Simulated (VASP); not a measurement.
**Efg calculation, with input and output: TiAl**

The run: efg calculation of TiAl (2 atoms in the cell). Method and program: Kohn-Sham DFT of a periodic cell, vdW-DF2, VASP PAW PBE potentials, recommended, no spin polarisation (VASP 6.6.1).

The structure derives from a Materials Project entry. It belongs to a series of runs on one base structure; here: atoms moved at random by about 0.05 A.

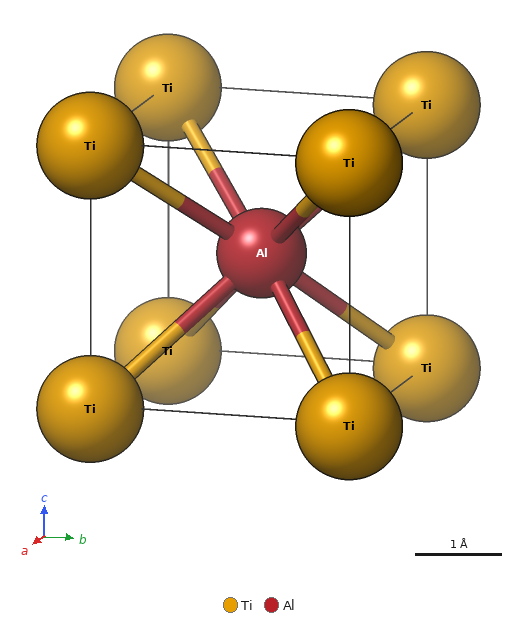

Fig. 1: The input geometry (ball-and-stick view of the cell of the calculation, seen slightly off an axis).

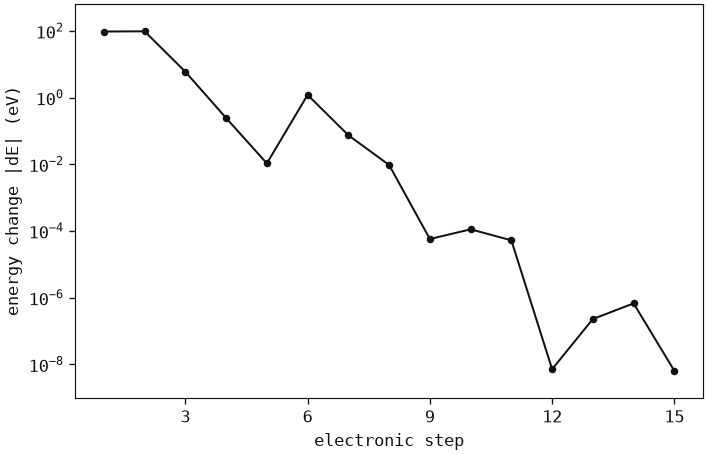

Fig. 2: Convergence of the self-consistent field: energy change |dE| against the electronic step. It takes 15 electronic steps. The density is held fixed in the first few steps, and dE rises again when its update begins.

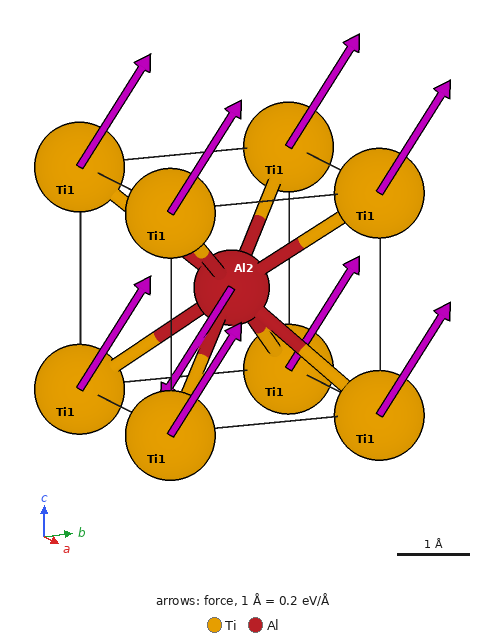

Fig. 3: Forces on the atoms as pink arrows (ball-and-stick view of the cell of the calculation, seen slightly off an axis; atoms are numbered from 1 in the order of the input). The largest act on Ti1 (0.38 eV/Å); Al2 (0.38 eV/Å). The geometry is not a stationary point of this energy.

These pictures come from the run below.

**INCAR**
```
PREC = Accurate
ENCUT = 520
EDIFF = 1E-8
ISMEAR = -1
SIGMA = 0.02
LREAL = False
LASPH = True
NELM = 60
ALGO = Normal
ISIF = 2
LWAVE = False
LCHARG = False
GGA = ML
LUSE_VDW = True
AGGAC = 0.0
ZAB_VDW = -1.8867
LEFG = True
```

**KPOINTS**
```
Automatic mesh
0
Gamma
  8 8 8
```

**POSCAR**
```
TiAl
1.0
    3.1790640000      0.0000000000      0.0000000000
    0.0000000000      3.1790640000      0.0000000000
    0.0000000000      0.0000000000      3.1790640000
Ti Al
1 1
Direct
   -0.0028590000     -0.0033240000     -0.0138870000
    0.4955980000      0.5081690000      0.5009460000
```

Launched with:
```bash
cat potpaw_PBE.64/Ti_sv/POTCAR potpaw_PBE.64/Al/POTCAR > POTCAR
mpirun -np 1 vasp_std > vasp.out
```

**OSZICAR**
```
N       E                     dE             d eps       ncg     rms          rms(c)
DAV:   1     0.953141468623E+02    0.95314E+02   -0.74373E+03  5720   0.140E+03
DAV:   2    -0.163837151865E+01   -0.96953E+02   -0.94523E+02  5753   0.337E+02
DAV:   3    -0.757195674565E+01   -0.59336E+01   -0.56276E+01  9111   0.787E+01
DAV:   4    -0.781488466368E+01   -0.24293E+00   -0.23474E+00  7381   0.137E+01
DAV:   5    -0.782549269935E+01   -0.10608E-01   -0.10601E-01  8288   0.254E+00    0.913E+00
DAV:   6    -0.662451956685E+01    0.12010E+01   -0.10561E+01  7008   0.358E+01    0.277E+00
DAV:   7    -0.655042972646E+01    0.74090E-01   -0.79343E-01  6854   0.112E+01    0.171E+00
DAV:   8    -0.655992003683E+01   -0.94903E-02   -0.43395E-02  7135   0.269E+00    0.353E-01
DAV:   9    -0.655997723567E+01   -0.57199E-04   -0.60619E-03  7241   0.627E-01    0.136E-01
DAV:  10    -0.656008870551E+01   -0.11147E-03   -0.23686E-04  6614   0.163E-01    0.112E-01
DAV:  11    -0.656003646814E+01    0.52237E-04   -0.13638E-04  6386   0.117E-01    0.127E-02
DAV:  12    -0.656003646102E+01    0.71288E-08   -0.44435E-06  6656   0.243E-02    0.727E-03
DAV:  13    -0.656003668913E+01   -0.22811E-06   -0.39258E-07  7059   0.632E-03    0.230E-03
DAV:  14    -0.656003735880E+01   -0.66967E-06   -0.13190E-07  6545   0.508E-03    0.459E-04
DAV:  15    -0.656003735244E+01    0.63596E-08   -0.17529E-08  5715   0.180E-03
   1 F= -.65600374E+01 E0= -.65584226E+01  d E =-.322956E-02
```

**Parts of OUTCAR**
```
PREC = Accurate
   ENCUT = 520
   EDIFF = 1E-8
   ISMEAR = -1
   LREAL = False
   LASPH = True
   NELM = 60
   ISIF = 2
   GGA = ML

 ion  position               nearest neighbor table
   1  0.997  0.997  0.986-   2 2.70   2 2.71   2 2.74   2 2.75   2 2.76   2 2.76   2 2.80   2 2.80

   2  0.496  0.508  0.501-   1 2.70   1 2.71   1 2.74   1 2.75   1 2.76   1 2.76   1 2.80   1 2.80

  LATTYP: Found a simple cubic cell.
 ALAT       =     3.1790640000

  Lattice vectors:

 A1 = (   3.1790640000,   0.0000000000,   0.0000000000)
 A2 = (   0.0000000000,   3.1790640000,   0.0000000000)
 A3 = (   0.0000000000,   0.0000000000,   3.1790640000)

Analysis of symmetry for initial positions (statically):
=====================================================================
 Subroutine PRICEL returns:
 Original cell was already a primitive cell.

 Routine SETGRP: Setting up the symmetry group for a
 simple cubic supercell.

 Subroutine GETGRP returns: Found  1 space group operations
 (whereof  1 operations were pure point group operations)
 out of a pool of 48 trial point group operations.

The static configuration has the point symmetry C_1 .

Analysis of symmetry for dynamics (positions and initial velocities):
=====================================================================
 Subroutine PRICEL returns:
 Original cell was already a primitive cell.

 Routine SETGRP: Setting up the symmetry group for a
 simple cubic supercell.

 Subroutine GETGRP returns: Found  1 space group operations
 (whereof  1 operations were pure point group operations)
 out of a pool of 48 trial point group operations.

The dynamic configuration has the point symmetry C_1 .

 Subroutine INISYM returns: Found  1 space group operations
 (whereof  1 operations are pure point group operations),
 and found     1 'primitive' translations

----------------------------------------------------------------------------------------

                                     Primitive cell

  volume of cell :      32.1290

  direct lattice vectors                    reciprocal lattice vectors
     3.179064000  0.000000000  0.000000000     0.314557996  0.000000000  0.000000000
     0.000000000  3.179064000  0.000000000     0.000000000  0.314557996  0.000000000
     0.000000000  0.000000000  3.179064000     0.000000000  0.000000000  0.314557996

  length of vectors
     3.179064000  3.179064000  3.179064000     0.314557996  0.314557996  0.314557996

  position of ions in fractional coordinates (direct lattice)
     0.997141000  0.996676000  0.986113000
     0.495598000  0.508169000  0.500946000

  ion indices of the primitive-cell ions
   primitive index   ion index
                 1           1
                 2           2

----------------------------------------------------------------------------------------

 KPOINTS: Automatic mesh

Automatic generation of k-mesh.
 Grid dimensions read from file:
 generate k-points for:    8    8    8

 Generating k-lattice:

  Cartesian coordinates                     Fractional coordinates (reciprocal lattice)
     0.039319749  0.000000000  0.000000000     0.125000000  0.000000000  0.000000000
     0.000000000  0.039319749  0.000000000     0.000000000  0.125000000  0.000000000
     0.000000000  0.000000000  0.039319749     0.000000000  0.000000000  0.125000000

  Length of vectors
     0.039319749  0.039319749  0.039319749

  Shift w.r.t. Gamma in fractional coordinates (k-lattice)
     0.000000000  0.000000000  0.000000000

 Subroutine IBZKPT returns following result:
 ===========================================

 Found    260 irreducible k-points:

 Following reciprocal coordinates:
            Coordinates               Weight
  0.000000  0.000000  0.000000      1.000000
  0.125000  0.000000  0.000000      2.000000
  0.000000  0.125000  0.000000      2.000000
  0.000000  0.000000  0.125000      2.000000
  0.250000  0.000000  0.000000      2.000000
  0.000000  0.250000  0.000000      2.000000
  0.000000  0.000000  0.250000      2.000000
  0.375000  0.000000  0.000000      2.000000
  0.000000  0.375000  0.000000      2.000000
  0.000000  0.000000  0.375000      2.000000
  0.500000  0.000000  0.000000      1.000000
  0.000000  0.500000  0.000000      1.000000
  0.000000  0.000000  0.500000      1.000000
  0.125000  0.125000  0.000000      2.000000
  0.000000  0.125000  0.125000      2.000000
  0.125000  0.000000  0.125000      2.000000
 -0.125000  0.125000  0.000000      2.000000
 -0.125000  0.000000  0.125000      2.000000
  0.000000 -0.125000  0.125000      2.000000
  0.250000  0.125000  0.000000      2.000000
  0.000000  0.250000  0.125000      2.000000
  0.125000  0.000000  0.250000      2.000000
 -0.125000  0.250000  0.000000      2.000000
 -0.250000  0.000000  0.125000      2.000000
  0.000000  0.125000  0.250000      2.000000
  0.000000 -0.250000  0.125000      2.000000
 -0.125000  0.000000  0.250000      2.000000
  0.250000  0.000000  0.125000      2.000000
  0.000000 -0.125000  0.250000      2.000000
  0.250000 -0.125000  0.000000      2.000000
  0.125000  0.250000  0.000000      2.000000
  0.375000  0.125000  0.000000      2.000000
  0.000000  0.375000  0.125000      2.000000
  0.125000  0.000000  0.375000      2.000000
 -0.125000  0.375000  0.000000      2.000000
 -0.375000  0.000000  0.125000      2.000000
  0.000000  0.125000  0.375000      2.000000
  0.000000 -0.375000  0.125000      2.000000
 -0.125000  0.000000  0.375000      2.000000
  0.375000  0.000000  0.125000      2.000000
  0.000000 -0.125000  0.375000      2.000000
  0.375000 -0.125000  0.000000      2.000000
  0.125000  0.375000  0.000000      2.000000
  0.500000  0.125000  0.000000      2.000000
  0.000000  0.500000  0.125000      2.000000
  0.125000  0.000000  0.500000      2.000000
 -0.125000  0.500000  0.000000      2.000000
  0.500000  0.000000  0.125000      2.000000
  0.000000  0.125000  0.500000      2.000000
  0.250000  0.250000  0.000000      2.000000
 [... further k-points ...]
   k-points           NKPTS =    260   k-points in BZ     NKDIM =    260   number of bands    NBANDS=     11
   number of dos      NEDOS =    301   number of ions     NIONS =      2
   total plane-waves  NPLWV =  13824
   dimension x,y,z NGX =    24 NGY =   24 NGZ =   24
   dimension x,y,z NGXF=    48 NGYF=   48 NGZF=   48
   ions per type =               1   1
   NGX,Y,Z   is equivalent  to a cutoff of  12.55, 12.55, 12.55 a.u.
   NGXF,Y,Z  is equivalent  to a cutoff of  25.10, 25.10, 25.10 a.u.
 SYSTEM =  unknown system
   PREC   = accura    normal or accurate (medium, high low for compatibility)
   ISTART =      0    job   : 0-new  1-cont  2-samecut
   ICHARG =      2    charge: 1-file 2-atom 10-const
   ISPIN  =      1    spin polarized calculation?
   LNONCOLLINEAR =      F non collinear calculations
   LSORBIT =      F    spin-orbit coupling
   LASPH  =      T    aspherical Exc in radial PAW
   ENCUT  =  520.0 eV  38.22 Ry    6.18 a.u.   5.91  5.91  5.91*2*pi/ulx,y,z
   NELM   =     60;   NELMIN=  2; NELMDL= -5     # of ELM steps
   EDIFF  = 0.1E-07   stopping-criterion for ELM
   LREAL  =      F    real-space projection
   EDIFFG = 0.1E-06   stopping-criterion for IOM
   NSW    =      0    number of steps for IOM
   IBRION =     -1    ionic relax: 0-MD 1-quasi-New 2-CG
   NFREE  =      0    steps in history (QN), initial steepest desc. (CG)
   ISIF   =      2    stress and relaxation
   ISYM   =      2    0-nonsym 1-usesym 2-fastsym
   POTIM  = 0.5000    time-step for ionic-motion
   TEBEG  =    0.0;   TEEND  =   0.0 temperature during run
   PSTRESS=    0.0 pullay stress
   NELECT =      15.0000    total number of electrons
   NUPDOWN=      -1.0000    fix difference up-down
   EMIN   =  10.00;   EMAX   =-10.00  energy-range for DOS
   EFERMI =   0.00;   METHOD = LEGACY
   ISMEAR =    -1;   SIGMA  =   0.02  broadening in eV -4-tet -1-fermi 0-gaus
   EFERMI_NEDOS =   21; number of points for ismear=-14 and -15
   IALGO  =     38    algorithm
   IMIX   =      4    mixing-type and parameters
     AMIX     =   0.40;   BMIX     =  1.00
     AMIX_MAG =   1.60;   BMIX_MAG =  1.00
  volume/ion in A,a.u.               =      16.06       108.41
  Fermi-wavevector in a.u.,A,eV,Ry     =   1.270007  2.399964 21.945065  1.612917
  Thomas-Fermi vector in A             =   2.403017
   LORBIT       =      0    0 simple, 1 ext, 2 COOP (PROOUT), +10 PAW based schemes
   GGA     = ML    functional components
   LHFCALC =     F    Hartree Fock is set to
   AEXX    =    0.0000 exact exchange contribution
   IVDW_NL    =     1    kernel type
   BPARAM     = 6.3000
   IVDW    =     0    specifies the selected vdW correction
   LEPSILON=     F    determine dielectric tensor
   LRPA    =     F    only Hartree local field effects (RPA)
 non-spin polarized calculation
  energy-cutoff  :      520.00
  volume of cell :       32.13
 maximum number of plane-waves:       912
   NGX = 11   NGY = 11   NGZ = 11

 number of electron      14.9999997 magnetization

 Free energy of the ion-electron system (eV)
  ---------------------------------------------------
  ext. energy  EPLUGINS =         0.00000000
  ---------------------------------------------------
  free energy    TOTEN  =        -6.56003735 eV

  energy without entropy =       -6.55680779  energy(sigma->0) =       -6.55842257

 E-fermi :   8.7789     XC(G=0): -11.0086     alpha+bet :-16.3831

 val. band max:        8.7355971156   @ k =   0.1250  -0.1250   0.3750
 cond. band min:       8.8100034383   @ k =  -0.2500   0.3750   0.3750
 fundamental gap:      0.0744063227
 Fermi energy:         8.7789004655

 k-point     1 :       0.0000    0.0000    0.0000
  band No.  band energies     occupation
      1     -48.2006      2.00000
      2     -24.3963      2.00000
      3     -24.3956      2.00000
      4     -24.3950      2.00000
      5      -0.4481      2.00000
      6       7.3203      2.00000
      7       7.3206      2.00000
      8      10.5489      0.00000
      9      10.5538      0.00000
     10      10.5571      0.00000
     11      13.2305      0.00000

 k-point     2 :       0.1250    0.0000    0.0000
  band No.  band energies     occupation
      1     -48.1985      2.00000
      2     -24.4206      2.00000
      3     -24.3941      2.00000
      4     -24.3929      2.00000
      5      -0.2013      2.00000
      6       7.1824      2.00000
      7       7.4276      2.00000
      8      10.1789      0.00000
      9      10.1857      0.00000
     10      10.5833      0.00000
     11      12.3230      0.00000

 k-point     3 :       0.0000    0.1250    0.0000
  band No.  band energies     occupation
      1     -48.1985      2.00000
      2     -24.4206      2.00000
      3     -24.3936      2.00000
      4     -24.3934      2.00000
      5      -0.2013      2.00000
      6       7.1821      2.00000
      7       7.4277      2.00000
      8      10.1809      0.00000
      9      10.1845      0.00000
     10      10.5823      0.00000
     11      12.3268      0.00000

 k-point     4 :       0.0000    0.0000    0.1250
  band No.  band energies     occupation
      1     -48.1985      2.00000
      2     -24.4206      2.00000
      3     -24.3935      2.00000
      4     -24.3934      2.00000
      5      -0.2013      2.00000
      6       7.1820      2.00000
      7       7.4278      2.00000
      8      10.1819      0.00000
      9      10.1841      0.00000
     10      10.5815      0.00000
     11      12.3294      0.00000

 k-point     5 :       0.2500    0.0000    0.0000
  band No.  band energies     occupation
      1     -48.1933      2.00000
      2     -24.4805      2.00000
      3     -24.3889      2.00000
      4     -24.3876      2.00000
      5       0.5178      2.00000
      6       6.4308      2.00000
      7       7.7091      2.00000
      8       9.5551      0.00000
      9       9.5597      0.00000
     10      10.6518      0.00000
     11      11.4519      0.00000

 [... the levels of 34 k-points are left out ...]

 k-point    40 :       0.3750    0.0000    0.1250
  band No.  band energies     occupation
      1     -48.1860      2.00000
      2     -24.5365      2.00000
      3     -24.4068      2.00000
      4     -24.3808      2.00000
      5       1.8326      2.00000
      6       5.1323      2.00000
      7       7.9982      2.00000
      8       8.8415      0.08359
      9       9.1625      0.00000
     10      10.4853      0.00000
     11      11.5328      0.00000

 [... further k-points ...]

------------------------ aborting loop because EDIFF is reached ----------------------------------------

  FORCE on cell =-STRESS in cart. coord.  units (eV):
  Direction    XX          YY          ZZ          XY          YZ          ZX
  --------------------------------------------------------------------------------------
  -------------------------------------------------------------------------------------
  Total        0.7796073      0.7676593      0.7592677     -0.0028538      0.0275090     -0.0037406
  in kB       38.8766365     38.2808235     37.8623626     -0.1423104      1.3717909     -0.1865345
  external PRESSURE =      38.3399409 kB  Pullay stress =       0.0000000 kB

 VOLUME and BASIS-vectors are now :
 -----------------------------------------------------------------------------
  energy-cutoff  :      520.00
  volume of cell :       32.13
      direct lattice vectors                 reciprocal lattice vectors
     3.179064000  0.000000000  0.000000000     0.314557996  0.000000000  0.000000000
     0.000000000  3.179064000  0.000000000     0.000000000  0.314557996  0.000000000
     0.000000000  0.000000000  3.179064000     0.000000000  0.000000000  0.314557996

 POSITION                                       TOTAL-FORCE (eV/Angst)
 -----------------------------------------------------------------------------------
      3.16998      3.16850      3.13492        -0.031390      0.232040      0.299073
      1.57554      1.61550      1.59254         0.031390     -0.232040     -0.299073
 -----------------------------------------------------------------------------------
    total drift:                               -0.000238     -0.000174      0.000307

  FREE ENERGIE OF THE ION-ELECTRON SYSTEM (eV)
  ---------------------------------------------------
  free  energy   TOTEN  =        -6.5600373524 eV

  energy  without entropy=       -6.5568077936  energy(sigma->0) =       -6.55842257

Total vdW correction in eV:      2.2599439

 Electric field gradients (V/A^2)
---------------------------------------------------------------------
 ion       V_xx      V_yy      V_zz      V_xy      V_xz      V_yz
---------------------------------------------------------------------
   1      -0.145     0.018     0.127     0.000     0.000    -0.004
   2      -0.083     0.010     0.074    -0.008    -0.011     0.078
---------------------------------------------------------------------

 Electric field gradients after diagonalization (V/A^2)
 (convention: |V_zz| > |V_xx| > |V_yy|)
----------------------------------------------------------------------
 ion       V_xx      V_yy      V_zz     asymmetry (V_yy - V_xx)/ V_zz
----------------------------------------------------------------------
   1       0.127     0.018    -0.145       0.748
   2      -0.084    -0.043     0.127       0.326
----------------------------------------------------------------------

           NMR quadrupolar parameters

 Cq : quadrupolar parameter    Cq=e*Q*V_zz/h
 eta: asymmetry parameters     (V_yy - V_xx)/ V_zz
 Q  : nuclear electric quadrupole moment in mb (millibarn)
----------------------------------------------------------------------
 ion       Cq(MHz)       eta       Q (mb)
----------------------------------------------------------------------
   1      -0.000       0.748       1.000
   2       0.000       0.326       1.000
----------------------------------------------------------------------
```

**CONTCAR**
```
TiAl
   1.00000000000000
     3.1790639999999999    0.0000000000000000    0.0000000000000000
     0.0000000000000000    3.1790639999999999    0.0000000000000000
     0.0000000000000000    0.0000000000000000    3.1790639999999999
  Ti              Al
     1     1
Direct
     0.9971409999999992    0.9966760000000008    0.9861130000000031
     0.4955980000000011    0.5081690000000023    0.5009459999999990

  0.00000000E+00  0.00000000E+00  0.00000000E+00
  0.00000000E+00  0.00000000E+00  0.00000000E+00
```

**Results in brief**

```tsv
quantity	value
outcome	converged
space group (tolerance 0.01 Å)	Pm (6)
electrons treated	15
free energy	−6.5600 eV
Fermi energy of the self-consistent step	8.779 eV
gap on the k-point mesh	none (metallic)
pressure	3.83 GPa
largest force (length of the vector)	0.380 eV/Å
hardware	1 thread of AMD EPYC (Zen 5), 450 GiB of memory available, shared host
wall time	64 s
peak memory	0.32 GiB
```
